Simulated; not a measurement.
The input:

```
crystal:
  lattice:
    - [4.1634508062, -4.1634508062, 0.0]
    - [4.1634508062, 4.1634508062, 0.0]
    - [0.0, 0.0, 9.7651184847]
  atoms:
    - { symbol: Gd, position: [0.0, 0.5, 0.5017085289], spin: 7.57 }
    - { symbol: Gd, position: [0.5, 0.5, 0.0017085289], spin: 7.57 }
    - { symbol: Gd, position: [0.5, 0.0, 0.5017085289], spin: 7.57 }
    - { symbol: Gd, position: [0.0, 0.0, 0.0017085289], spin: 7.57 }
    - { symbol: Ir, position: [0.0, 0.5, 0.846555261] }
    - { symbol: Ir, position: [0.5, 0.5, 0.346555261] }
    - { symbol: Ir, position: [0.5, 0.0, 0.846555261] }
    - { symbol: Ir, position: [0.0, 0.0, 0.346555261] }
    - { symbol: Si, position: [0.0, 0.5, 0.0842147993] }
    - { symbol: Si, position: [0.5, 0.5, 0.5842147993] }
    - { symbol: Si, position: [0.5, 0.0, 0.0842147993] }
    - { symbol: Si, position: [0.0, 0.0, 0.5842147993] }
    - { symbol: Si, position: [0.25, 0.25, 0.2345232054] }
    - { symbol: Si, position: [0.75, 0.25, 0.7345232054] }
    - { symbol: Si, position: [0.75, 0.75, 0.2345232054] }
    - { symbol: Si, position: [0.25, 0.75, 0.7345232054] }
    - { symbol: Si, position: [0.75, 0.25, 0.2345232054] }
    - { symbol: Si, position: [0.25, 0.25, 0.7345232054] }
    - { symbol: Si, position: [0.25, 0.75, 0.2345232054] }
    - { symbol: Si, position: [0.75, 0.75, 0.7345232054] }
basis:
  ecutwfc: 420
  xc_grid: 2
kpoints:
  mp_grid: { grid: [4, 4, 2], shift: [0.5, 0.5, 0.5] }
hamiltonian:
  xc: pbesol
scf:
  occupations: { method: gaussian, width: 0.05 }
  lower_state_search: "off"
output:
  forces: true
  stress: true
  eigenvalues: true
  populations: true
  hubbard: { sites: [{ species: Gd, l: f }] }
  write_density: true
  write_potential: true
  elf: true
  volumetric_format: npy
magnetization:
  spin_polarized: true
```

Command:
```bash
dft run input.yaml --threads 8 --pin off --max-ram 14336MiB --backend cpu --events-out ev --progress --plain --runs-dir out
```

How will the Gd f shell be filled?

Counting eigenvalues over 0.6 as filled, Gd has 7 filled f states (f⁷), 7 up and 0 down; the eigenvalues sum to 7.2. The small eigenvalues come from mixing with neighbours' orbitals.

The run may have settled in a state above the lowest, so this need not be the ground state. Spin-orbit coupling is left out, which matters for Ir and Gd. Open shells can settle in several states, and this one need not be the lowest.

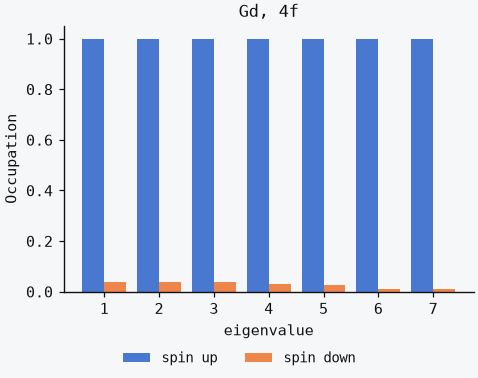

Eigenvalues of the local occupation matrix of the f shell (Löwdin-orthogonalised atomic projectors).

Time and hardware: a run of the PBEsol single point behind this (20 atoms in its input) took 9.7 s (wall time) on 8 threads of Arm Neoverse V1, with a peak memory of 1.5 GiB. The host was shared, so the time is rough. The program was a development build.
